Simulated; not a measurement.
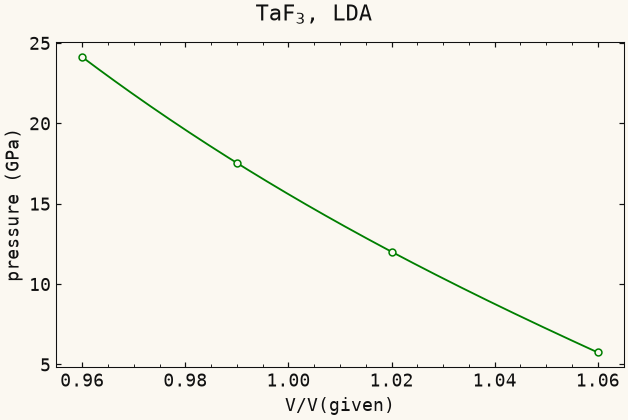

How it was computed, with an electronic-structure code: periodic Kohn-Sham DFT of a crystal at fixed atoms, scaled to the stated factor times the given cell; pressure positive in compression. Level: LDA.

method frozen-core PAW; relativity scalar; k mesh 7×7×7; occupations Fermi–Dirac; smearing width 0.03 eV; wave cutoff 420 eV; PAW set soft_2.

Structure:
```yaml
crystal:
  lattice:
    - [3.90120, 0.00000, 0.00000]
    - [0.00000, 3.90120, 0.00000]
    - [0.00000, 0.00000, 3.90120]
  atoms:
    - { symbol: Ta, position: [0.00000, 0.00000, 0.00000] }
    - { symbol: F, position: [0.50000, 0.00000, 0.00000] }
    - { symbol: F, position: [0.00000, 0.50000, 0.00000] }
    - { symbol: F, position: [0.00000, 0.00000, 0.50000] }
```

Figure. Pressure against V/V(given) for TaF₃, space group Pm-3m (No. 221).

V(given) is 14.84 Å³/atom.

The pressure falls from 24.1 GPa at V/V(given) 0.96 to 5.7 GPa at 1.06.

Keep in mind: PAW files made with PBE; field gradient without spin-orbit coupling on heavy atoms; no gap: field gradients move with the k mesh; no spin-orbit coupling on heavy atoms; the volumes run don't bracket the minimum of the energy, so any equilibrium value is extrapolated.

Timing: 4 timed runs behind this (inputs of 4 atoms) took 3.4 to 3.8 s of wall time each, on one thread of Arm Neoverse V2. Launch command: `dft run input.yaml --threads 1 --pin off --max-ram 4096MiB --backend cpu --events-out ev --progress --plain --runs-dir out`. The hosts were shared, so the times are rough. The program was a development build.
